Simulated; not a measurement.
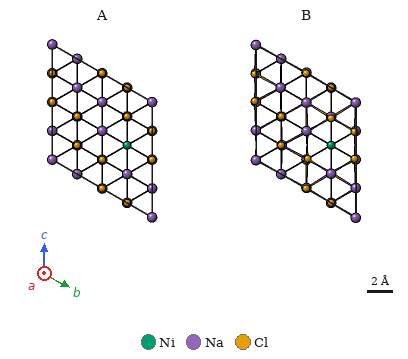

Two geometries of a defect cell of composition Na$_{15}$NiCl$_{16}$, drawn at one scale. One is the start of a relaxation, the other its converged end. The picture is a ball-and-stick view of the cell of the calculation (origin shifted), seen along the a axis.

Method: DFT PBE, scalar-relativistic, plane waves, PAW. Settings: plane-wave cutoff 420 eV; k-point mesh 2 × 2 × 2; occupations gaussian; smearing width 0.01 eV; mesh shifted by (0.5, 0.5, 0.5); collinear spin; atoms relaxed in a fixed cell; force threshold 0.025 eV/Å; at most 45 steps.

### Which of the two is the end point?

Structure B is the relaxed one. Case: Ni on a Na site (a), charge +0, atoms relaxed at the host's cell. After 2 geometry steps the energy has fallen by 0.234 eV per cell of the calculation. Largest force component: 0.41 eV/Å at the start, 0.016 eV/Å at the end. The largest moves, 0.18 Å, are those of Cl atoms. Largest moves by element: Cl 0.18 Å, Na 0.05 Å. Ni stays in place. The cell stays as it was. Some distances before and after: Cl–Ni 2.846 → 2.667 Å, Cl–Na 2.846 → 3.025 Å, Cl–Na 2.846 → 2.883 Å, Cl–Na 2.846 → 2.813 Å. Among the angles between lasting bonds that change: Cl–Na–Cl 90.0° → 84.2°, Na–Cl–Na 180.0° → 174.2°, Cl–Na–Cl 90.0° → 93.6°. The run took 62 s on 4 threads of Arm Neoverse V2 (shared host), peak memory 2.3 GiB.
